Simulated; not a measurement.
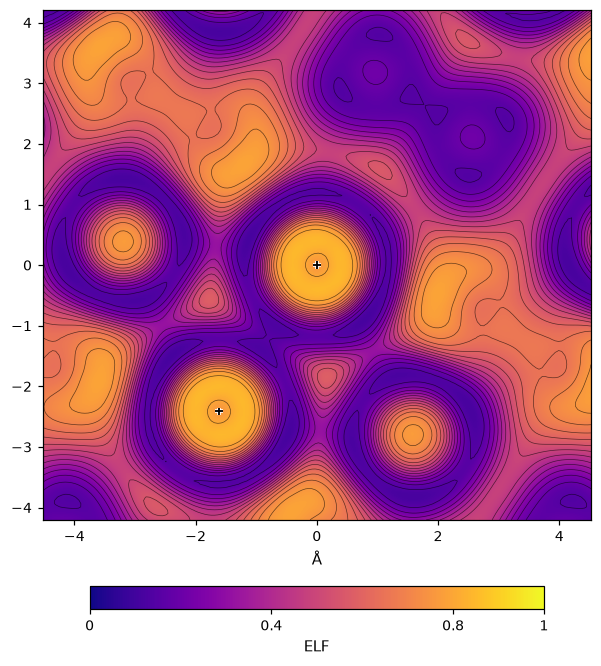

The electron localisation function on a plane through atoms (crosses mark nuclei in the plane).

Computed with DFT PBEsol, scalar-relativistic, plane waves, PAW.

Candidates:
A. CoGe, a = 2.86 Å, b = 2.86 Å, c = 2.89 Å, α = 90.00°, β = 90.00°, γ = 90.00°. Space group P4/mmm; started from the CuAu (L1_0) prototype, which need not be the ambient phase; spin-polarised.
B. Hf₂Si, a = 6.55 Å, b = 6.55 Å, c = 5.17 Å, α = 90.00°, β = 90.00°, γ = 90.00°. Space group I4/mcm; a structure from a database of computed crystals, not necessarily the ambient phase; computed pressure about −2 GPa in this cell.

### Which system is this?

Candidate B: Hf₂Si on the (111) plane of the conventional cell, which holds Hf. Hf–Hf (2.90 Å): the ELF is about 0.15 at the midpoint (no shared electron pair shows on this line).

Run times: of two timed runs behind this (PBEsol single point; inputs of 2 to 6 atoms), the shorter took 53 s of wall time and the longer 1.8 min, on one thread of Intel Xeon at 2.7 GHz. The hosts were shared, so the times are rough. The program was a development build.
